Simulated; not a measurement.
# MgS: 7 runs along one coordinate

System: MgS (4 atoms in the cell).
Method: Kohn-Sham DFT of a periodic cell, r2SCAN, built-in PAW, no spin polarisation.

The 7 runs differ only in the geometry, by an even scaling of the cell at fixed fractional positions. The structure derives from a Materials Project entry.

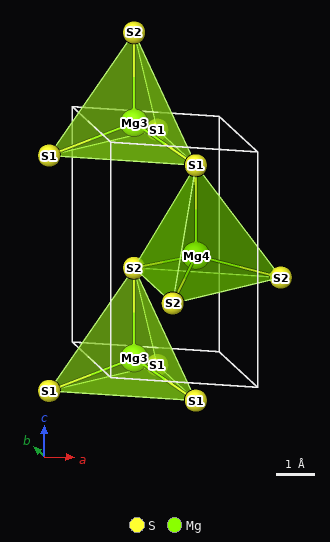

Figure 1. The structure of run 4 (polyhedral view of the cell of the calculation, seen slightly off an axis; polyhedra are completed across the faces of the cell; atoms are numbered from 1 in the order of the input). An atom can appear more than once, as a periodic image.

**Input of run 4**
```yaml
crystal:
  lattice:
    - [4.0346224068, 0.0, 0.0]
    - [-2.0173112034, 3.494085499, 0.0]
    - [0.0, 0.0, 6.43229418]
  atoms:
    - { symbol: S, position: [0.6666666667, 0.3333333333, 0.87924415] }
    - { symbol: S, position: [0.3333333333, 0.6666666667, 0.37924415] }
    - { symbol: Mg, position: [0.3333333333, 0.6666666667, 0.99575485] }
    - { symbol: Mg, position: [0.6666666667, 0.3333333333, 0.49575485] }
hamiltonian:
  xc: r2scan
  pseudopotentials: { kind: paw }
kpoints:
  mp_grid: { grid: [8, 8, 4] }
scf:
  occupations: { method: fermi_dirac, width: 0.05 }
output:
  forces: true
  stress: true
  eigenvalues: true
```

Command:
```bash
dft run input.yaml --threads 2 --pin off --max-ram 5632MiB --backend cpu --events-out ev --progress --plain --runs-dir out
```

Run 3 differs from it as follows:
```diff
-    - [4.0346224068, 0.0, 0.0]
-    - [-2.0173112034, 3.494085499, 0.0]
-    - [0.0, 0.0, 6.43229418]
+    - [4.0075435882, 0.0, 0.0]
+    - [-2.0037717941, 3.4706345542, 0.0]
+    - [0.0, 0.0, 6.3891231196]
```

**Results, with one run withheld**

| run | volume per atom (Å³) | free energy per atom, from the lowest run given (meV) | pressure (GPa) | gap on the mesh (eV) |
| --- | --- | --- | --- | --- |
| 1 | 21.309 | 17.04 | 4.21 | 4.45 |
| 2 | 21.763 | 7.34 | 2.67 | 4.33 |
| 3 | 22.216 | ? | ? | ? |
| 4 | 22.670 | 0.00 | 0.01 | 4.12 |
| 5 | 23.123 | 1.60 | −1.13 | 4.01 |
| 6 | 23.576 | 6.27 | −2.16 | 3.91 |
| 7 | 24.030 | 13.72 | −3.09 | 3.82 |

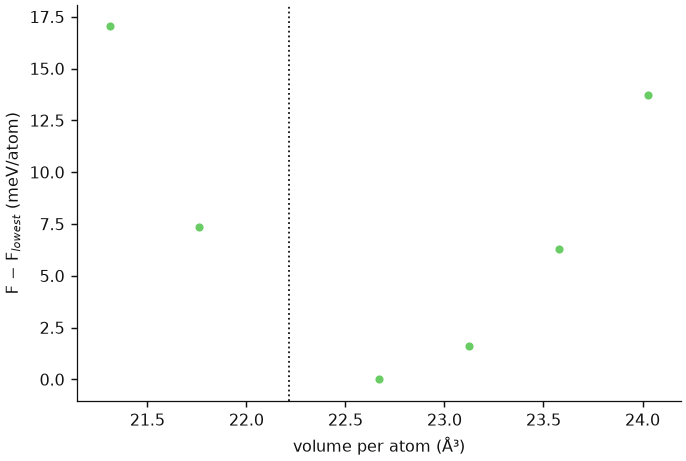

Figure 2. Free energy per atom of the runs given; the dotted line marks run 3.

Estimate the energy of run 3 from the others.

A cubic polynomial in V^(−2/3) (the Birch–Murnaghan form), fitted to the 6 runs given, misses them by at most 0.01 meV per atom. With x = V^(−2/3) − 0.12469 Å⁻², it reads F = 0.014004 − 164.67 x + 6.1131e+05 x² − 4177.5 x³ (meV per atom). At run 3 it gives 1.80 meV per atom, and the run itself gives 1.79. The slope of the fit gives a pressure −dF/dV of 1.27 GPa there, and the run prints 1.27 GPa. The fit has its minimum at 22.675 Å³ per atom, where V d²F/dV² gives 59.8 GPa. Cell shape and fractional positions are held, so this is the stiffness under even scaling; the relaxed bulk modulus wasn't computed. The gap on the mesh goes, without turning, from 4.45 eV in run 1 to 3.82 eV in run 7; run 3 has 4.22 eV. These are gaps of this functional on this mesh, which can miss the band edges; they aren't the measured gap.

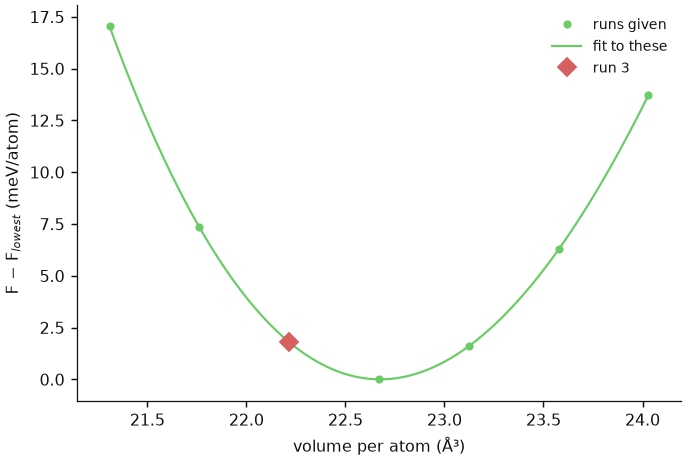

Figure 3. The fit and the withheld run.

**Output, shortened to warnings, some set-up lines, iterations and results (run 3)**
```
Basis set: ecut = 500 eV, 2297 PW (Γ), exchange–correlation on 120×120×192 points (64 copies of the dense FFT grid, shifted against one another)
Symmetry: 12 space group operations
k-points: 30 of 256 (time reversal used)
Initial density: superposition of atomic densities (neutral atoms: chi_scale 0, normalization atom), corrected by the library's trained network
[...]
SCF iter   1: F=—  HF=-5670.996734 eV  |F-HF|=—  |Δ(HF+E_count)|=         —  Δρ=6.13e-3  dr2=1.23e-2  dr2_τ=1.48e-2  ethr=1.77e-3  ⟨swp⟩=5.8  Hψ=3129  notcnv=0
SCF iter   2: F=—  HF=-5671.053608 eV  |F-HF|=—  |Δ(HF+E_count)|=   5.69e-2  Δρ=2.84e-3  dr2=4.11e-3  dr2_τ=1.19e-4  ethr=3.85e-5  ⟨swp⟩=2.0  Hψ=1440  notcnv=0
SCF iter   3: F=—  HF=-5671.054094 eV  |F-HF|=—  |Δ(HF+E_count)|=   4.87e-4  Δρ=8.05e-4  dr2=5.00e-4  dr2_τ=1.27e-5  ethr=1.28e-5  ⟨swp⟩=2.0  Hψ=892  notcnv=0
SCF iter   4: F=—  HF=-5671.054146 eV  |F-HF|=—  |Δ(HF+E_count)|=   5.20e-5  Δρ=1.11e-4  dr2=1.44e-5  dr2_τ=3.25e-7  ethr=1.56e-6  ⟨swp⟩=1.7  Hψ=768  notcnv=0
SCF iter   5: F=—  HF=-5671.054151 eV  |F-HF|=—  |Δ(HF+E_count)|=   4.17e-6  Δρ=2.02e-5  dr2=2.97e-7  dr2_τ=1.82e-8  ethr=4.49e-8  ⟨swp⟩=2.2  Hψ=838  notcnv=0
SCF iter   6: F=-5671.054151 eV  HF=-5671.054151 eV  |F-HF|=7.89e-9  |Δ(HF+E_count)|=   1.74e-7  Δρ=3.26e-6  dr2=1.25e-8  dr2_τ=3.67e-10  ethr=3.13e-10  ⟨swp⟩=5.9  Hψ=2713  …
SCF 1 converged in 6 iterations: F = -5671.054151 eV  dr2 = 1.25e-8
SCF converged after 6 iterations
Free energy (F): -5671.054151 eV
Harris-Foulkes:  -5671.054151 eV  (|F-HF|=7.89e-9)
Internal energy: -5671.054151 eV  (E = F + TS)
E sigma→0 (E₀):  -5671.054151 eV
Fermi energy:    5.290031 eV
--- Per-component energies (eV) ---
  E_band       = -769.262746
  E_kinetic    = 367.957107
  E_local      = -3756.465779  (includes V_loc(G=0)·N_el)
  E_nonlocal   = 247.509210
  E_hartree    = 1362.774546
  E_xc         = -240.410114
  E_vxc        = -271.382670  (∫ρ·V_xc dr)
  E_paw        = -1811.555498  (= ΣΔE_a)
  E_vpaw       = -96.650234  (= ΣTr[D̂ρ^β])
  E_aug_tail   = -0.000001  (compensation charges beyond the density's cutoff)
  E_vtau       = 14.220136  (kinetic-family band-sum trace: ∫τ·v_τ [+ j·A + Jᵃ·Aᵃ] dr)
  E_ewald      = -1840.591674
  E_core_change = -0.271950  (= ΣΔE_core)
  E_smearing   = -0.000000  (= −TS)
  E_closure    = -0.000000  (closes the sum)
  Σ components = -5671.054151   (vs F -5671.054151, Δ=0.00e0)
--- Forces (eV/Å), atoms counted from 1 ---
  atom   1  S      0.00000000    -0.00000000    -0.05247674
  atom   2  S     -0.00000000     0.00000000    -0.05247674
  atom   3  Mg     0.00000000    -0.00000000     0.05263817
  atom   4  Mg     0.00000000     0.00000000     0.05263817
  max |Σ_I F_I| component: 3.23e-4 eV/Å
--- Stress (GPa, compression-positive) ---
        1.362648       0.000000       0.000000
        0.000000       1.362648       0.000000
       -0.000000      -0.000000       1.098465
  P = ⅓ Tr σ = 1.2746 GPa (12.746 kbar)
```

Run times: 7 timed runs behind this (r2SCAN single point; inputs of 4 atoms) needed 4.6 to 5.3 s of wall time each (median 5.2 s), on 2 threads of Arm Neoverse V2. The hosts were shared, and the program was a development build.
